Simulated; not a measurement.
**A series of single points on C**

System: C (R-3m, 4 atoms in the cell).
Method: Kohn-Sham DFT of a periodic cell, RPBE-LYP, all-electron LAPW, scalar-relativistic, spin-polarised.

The 7 runs differ only in the geometry, by an even scaling of the cell at fixed fractional positions. The total moment is held fixed by the input. The structure derives from a Materials Project entry.

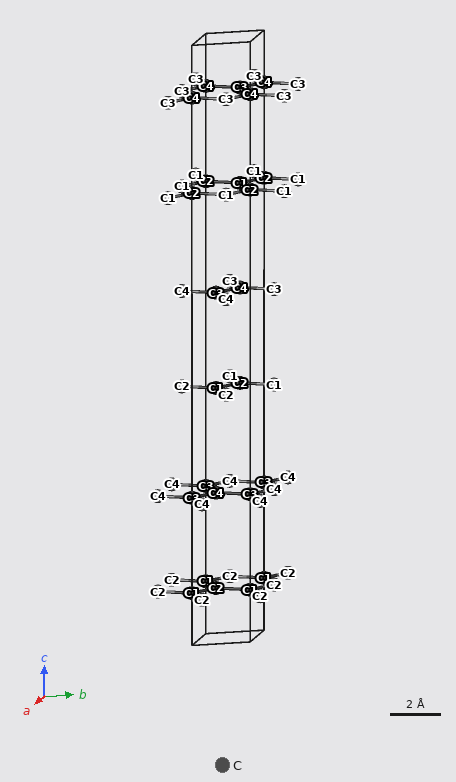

Figure 1. The structure of run 4 (ball-and-stick view of the cell 3 times as large as that of the calculation, set on its symmetry axes, seen slightly off an axis; neighbours outside the cell are drawn fainter; atoms are numbered from 1 in the order of the input).

**Input of run 4**
```yaml
crystal:
  lattice:
    - [1.2331880975, 0.7119814801, 8.2826151019]
    - [-1.2331880975, 0.7119814801, 8.2826151019]
    - [0.0, -1.4239629601, 8.2826151019]
  atoms:
    - { symbol: C, position: [0.08717308, 0.08717308, 0.08717308], spin: 0.75 }
    - { symbol: C, position: [0.75385006, 0.75385006, 0.75385006], spin: -0.25 }
    - { symbol: C, position: [0.24614994, 0.24614994, 0.24614994], spin: 0.75 }
    - { symbol: C, position: [0.91282692, 0.91282692, 0.91282692], spin: -0.25 }
kpoints:
  mp_grid: { grid: [12, 12, 12] }
scf:
  occupations: { method: cold, width: 0.1 }
hamiltonian:
  xc: { exchange: rpbe, correlation: lyp }
  pseudopotentials: { kind: all_electron, lapw: { basis_error: 0.001 } }
magnetization:
  spin_polarized: true
  initial_magnetization: 1.0
  spin_locking: { lock_magnetization: hard }
output:
  forces: true
  stress: true
  eigenvalues: true
```

Command:
```bash
dft run input.yaml --threads 2 --pin off --max-ram 5120MiB --backend cpu --events-out ev --progress --plain --runs-dir out
```

Lattice vectors (Å) and fractional positions of run 4:
```
   1.233188    0.711981    8.282615
  -1.233188    0.711981    8.282615
   0.000000   -1.423963    8.282615
C   0.087173  0.087173  0.087173
C   0.753850  0.753850  0.753850
C   0.246150  0.246150  0.246150
C   0.912827  0.912827  0.912827
```

Run 5 differs from it as follows:
```diff
-    - [1.2331880975, 0.7119814801, 8.2826151019]
-    - [-1.2331880975, 0.7119814801, 8.2826151019]
-    - [0.0, -1.4239629601, 8.2826151019]
+    - [1.2413551441, 0.7166967267, 8.3374684561]
+    - [-1.2413551441, 0.7166967267, 8.3374684561]
+    - [0.0, -1.4333934532, 8.3374684561]
```

**Results, with one run withheld**

| run | volume per atom (Å³) | free energy per atom, from the lowest run given (meV) | pressure (GPa) |
| --- | --- | --- | --- |
| 1 | 10.254 | 84.56 | 25.68 |
| 2 | 10.472 | 53.64 | 19.82 |
| 3 | 10.690 | 30.35 | 14.46 |
| 4 | 10.908 | 14.04 | 9.57 |
| 5 | 11.126 | ? | ? |
| 6 | 11.345 | 0.00 | 0.99 |
| 7 | 11.563 | 1.23 | −2.75 |

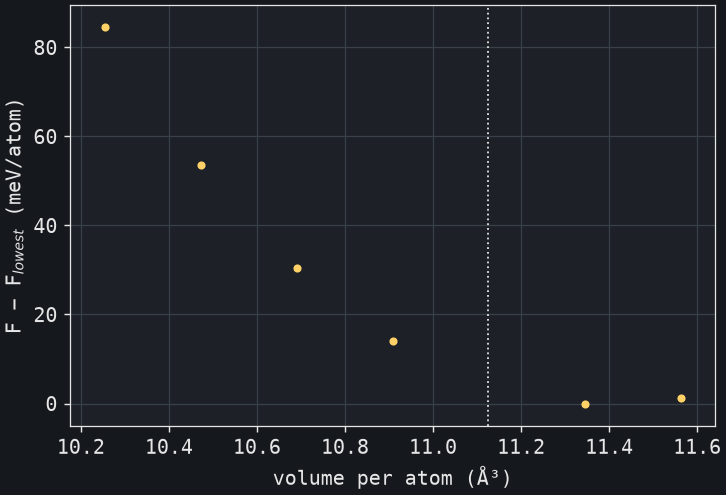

Figure 2. Free energy per atom of the runs given; the dotted line marks run 5.

What should run 5 give?

A cubic polynomial in V^(−2/3) (the Birch–Murnaghan form), fitted to the 6 runs given, misses them by at most 0.01 meV per atom. With x = V^(−2/3) − 0.20397 Å⁻², it reads F = 17.366 + 5337 x + 4.0367e+05 x² − 3.4302e+05 x³ (meV per atom). At run 5 it gives 4.11 meV per atom, and the run itself gives 4.10. The slope of the fit gives a pressure −dF/dV of 5.10 GPa there, and the run prints 5.09 GPa. The fit has its minimum at 11.401 Å³ per atom, where V d²F/dV² gives 200 GPa. Cell shape and fractional positions are held, so this is the stiffness under even scaling; the relaxed bulk modulus wasn't computed.

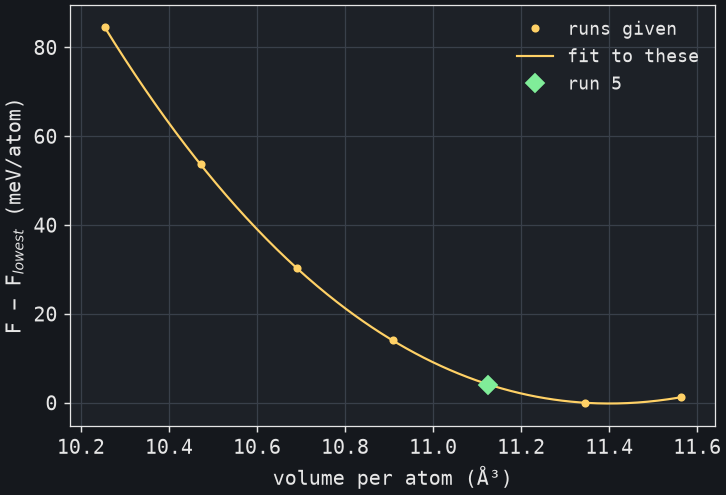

Figure 3. The fit and the withheld run.

**Output, shortened to warnings, some set-up lines, iterations and results (run 5)**
```
Basis set: ecut = 518.1188388272667 eV, 1183 PW (Γ), FFT grids on a1−a3, a2−a3, a3, exchange–correlation at level 2
Symmetry: 6 space group operations
k-points: 189 of 1728 (time reversal used)
Initial density: superposition of atomic densities (chi_scale 0.1, normalization cell)
[...]
SCF iter   1: F=—  HF=-4154.008948 eV  |F-HF|=—  |Δ(HF+E_count)|=         —  Δρ=6.30e-2 (↑5.50e-2 ↓6.30e-2)  dr2=5.49e0  dr2_m=1.21e-1  M=1.000 μB ∫|m|=1.051 μB  β_m=0.30  …
SCF iter   2: F=—  HF=-4153.145615 eV  |F-HF|=—  |Δ(HF+E_count)|=   8.63e-1  S|Δr|=    0.00e0  Δρ=4.78e-2 (↑4.15e-2 ↓4.78e-2)  dr2=3.49e0  dr2_m=7.22e-2  M=1.000 μB …
SCF iter   3: F=—  HF=-4151.708482 eV  |F-HF|=—  |Δ(HF+E_count)|=    1.44e0  S|Δr|=    0.00e0  Δρ=5.46e-3 (↑5.46e-3 ↓4.58e-3)  dr2=1.77e-2  dr2_m=2.39e-3  M=1.000 μB …
SCF iter   4: F=—  HF=-4151.708937 eV  |F-HF|=—  |Δ(HF+E_count)|=         —  Δρ=1.91e-3 (↑1.83e-3 ↓1.91e-3)  dr2=4.11e-3  dr2_m=8.91e-4  M=1.000 μB ∫|m|=1.029 μB  β_m=0.83  …
SCF iter   5: F=—  HF=-4151.712352 eV  |F-HF|=—  |Δ(HF+E_count)|=   3.41e-3  S|Δr|=    0.00e0  Δρ=1.28e-3 (↑1.11e-3 ↓1.28e-3)  dr2=1.16e-2  dr2_m=1.14e-4  M=1.000 μB …
SCF iter   6: F=—  HF=-4151.709231 eV  |F-HF|=—  |Δ(HF+E_count)|=   3.12e-3  S|Δr|=    0.00e0  Δρ=4.10e-4 (↑3.45e-4 ↓4.10e-4)  dr2=1.03e-4  dr2_m=4.44e-5  M=1.000 μB …
SCF iter   7: F=—  HF=-4151.709843 eV  |F-HF|=—  |Δ(HF+E_count)|=   6.12e-4  S|Δr|=    0.00e0  Δρ=1.30e-3 (↑1.83e-4 ↓1.30e-3)  dr2=7.28e-3  dr2_m=1.52e-4  M=1.000 μB …
SCF iter   8: F=—  HF=-4151.709273 eV  |F-HF|=—  |Δ(HF+E_count)|=   5.70e-4  S|Δr|=    0.00e0  Δρ=1.09e-4 (↑1.09e-4 ↓9.47e-5)  dr2=3.90e-5  dr2_m=1.85e-6  M=1.000 μB …
SCF iter   9: F=—  HF=-4151.709270 eV  |F-HF|=—  |Δ(HF+E_count)|=   2.80e-6  S|Δr|=    0.00e0  Δρ=6.27e-5 (↑4.56e-5 ↓6.27e-5)  dr2=4.32e-6  dr2_m=5.38e-8  M=1.000 μB …
SCF iter  10: F=—  HF=-4151.709268 eV  |F-HF|=—  |Δ(HF+E_count)|=   1.52e-6  S|Δr|=    0.00e0  Δρ=6.22e-6 (↑5.53e-6 ↓6.22e-6)  dr2=5.48e-8  dr2_m=4.94e-9  M=1.000 μB …
SCF iter  11: F=—  HF=-4151.709268 eV  |F-HF|=—  |Δ(HF+E_count)|=   1.16e-8  S|Δr|=    0.00e0  Δρ=1.98e-6 (↑1.69e-6 ↓1.98e-6)  dr2=1.60e-9  dr2_m=9.30e-10  M=1.000 μB …
SCF iter  12: F=-4151.709268 eV  HF=-4151.709268 eV  |F-HF|=3.25e-10  |Δ(HF+E_count)|=   2.24e-9  S|Δr|=    0.00e0  Δρ=5.20e-7 (↑5.20e-7 ↓5.17e-7)  dr2=3.80e-10  …
SCF 1 converged in 12 iterations: F = -4151.709268 eV  dr2 = 3.80e-10
this state was not tested for a lower state beside it, because cold or Methfessel-Paxton smearing, or corrected tetrahedra, fill the levels in a way that the test cannot read (fill_not_monotonic; see scf.lower_state_search)
SCF converged after 12 iterations
Magnetization: 1.0000 μB (12.5000 up, 11.5000 down)
Absolute magnetization: 1.0300 μB (∫|ρ↑−ρ↓|)
Spin contamination: 0.0010 ħ² per cell (⟨S²⟩ above its minimum at these occupations)
Per-site moments (μB) at R_I (Å): [(0.11293106806602271, 0.7166967275461091), (0.11309564577528386, 0.7166967275461091), (0.11309718462585128, 0.7166967275461091), (0.11293082141857091, 0.7166967275461091)]
Free energy (F): -4151.709268 eV
Harris-Foulkes:  -4151.709268 eV  (|F-HF|=3.25e-10)
Internal energy: -4151.708458 eV  (E = F + TS)
E sigma→0 (E₀):  -4151.708998 eV
Entropy (-TS):   -0.000811 eV (-0.203 meV/atom)
Fermi energy:    5.229246 (↑ 7.226834, ↓ 3.231658) eV
Step filling:    the computed levels leave a gap of 0.0056 eV = 0.1 smearing widths at the electron count (spin ↑); against every level under it full and every level over it empty, smearing changes F+E_penalty+E_count by -0.511 meV and its σ→0 estimate by -0.629 meV through this channel's levels
--- Per-component energies (eV) ---
  E_band       = -2151.357359
  E_kinetic    = 4145.360257
  E_xc         = -594.547453
  E_electrostatic = -7702.521261  (all electrons and nuclei)
  E_smearing   = -0.000811  (= −TS)
  E_closure    = 0.000000  (closes the sum)
  E_atoms      = -4119.624622  (free atoms, spherical and without spin; not in F)
  Σ components = -4151.709268   (vs F -4151.709268, Δ=0.00e0)
  Basis errors (estimates in eV, not in F): energy 7.4e-4 per atom: plane waves 6.9e-4 (4.5e-4 summed), levels above the bands 0.0e0, relativity 2.4e-8, radial functions 4.6e-5, core shells 0.0e0; eigenvalues (radial functions only) 1.9e-6; not estimated: angular momenta, meshes, grids; target …
--- Forces (eV/Å), atoms counted from 1 ---
  atom   1  C      0.00000000    -0.00000000    -0.00596292
  atom   2  C     -0.00000000    -0.00000000    -0.00951377
  atom   3  C      0.00000000     0.00000000     0.00951455
  atom   4  C     -0.00000000     0.00000000     0.00596325
  max |Σ_I F_I| component: 1.11e-6 eV/Å
--- Stress (GPa, compression-positive) ---
        7.364569      -0.000000       0.000000
       -0.000000       7.364569      -0.000000
        0.000000      -0.000000       0.539380
  P = ⅓ Tr σ = 5.0895 GPa (50.895 kbar)
```

Warnings of the run: no lower state was ruled out.

Timing: 7 timed runs behind this (RPBE-LYP single point; inputs of 4 atoms) took 2 to 2.2 min of wall time each (median 2.1 min), on 2 threads of Intel Xeon 6975P-C (Granite Rapids). The hosts were shared with other jobs. The program was a development build.
